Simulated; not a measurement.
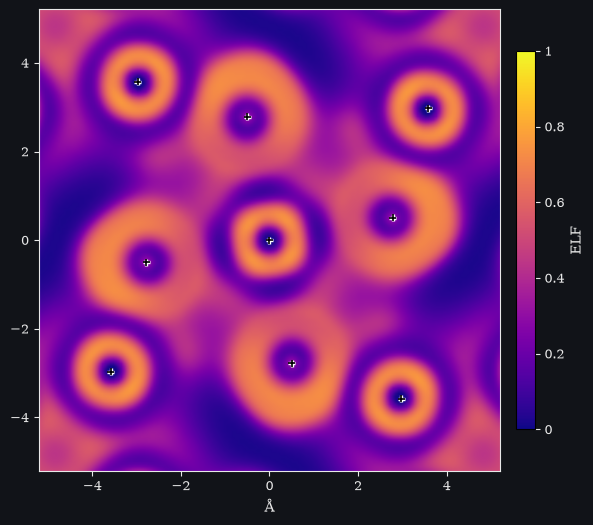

The electron localisation function on a plane through atoms (crosses mark nuclei in the plane).

All numbers below come from DFT LDA, scalar-relativistic, plane waves, PAW.

Candidates:
A. Ta5As4, a = 9.72 Å, b = 9.72 Å, c = 3.37 Å, α = 90.00°, β = 90.00°, γ = 90.00°. Space group I4/m; computed without spin polarisation.
B. Si, a = 2.61 Å, b = 3.61 Å, c = 13.48 Å, α = 90.00°, β = 90.00°, γ = 68.82°. Space group I4₁/amd; a cell that goes back to a database of computed crystals (as listed there, or changed since), not necessarily the ambient phase.

**Which system is this?**

Candidate A: Ta5As4 on the (001) plane of the conventional cell, which holds Ta and As. Ta–As (2.59 Å): the ELF is about 0.35 at the midpoint. Ta–As (2.83 Å): the ELF is about 0.30 at the midpoint (no localised pair shows between them).

Time and hardware: of two timed runs behind this (inputs of 8 to 9 atoms), the shorter took 2.3 min of wall time and the longer 12 min, on 2 to 4 threads of Intel Xeon at 2.5 GHz (Skylake/Cascade Lake). The hosts were shared, so the times are rough. The program was a development build.
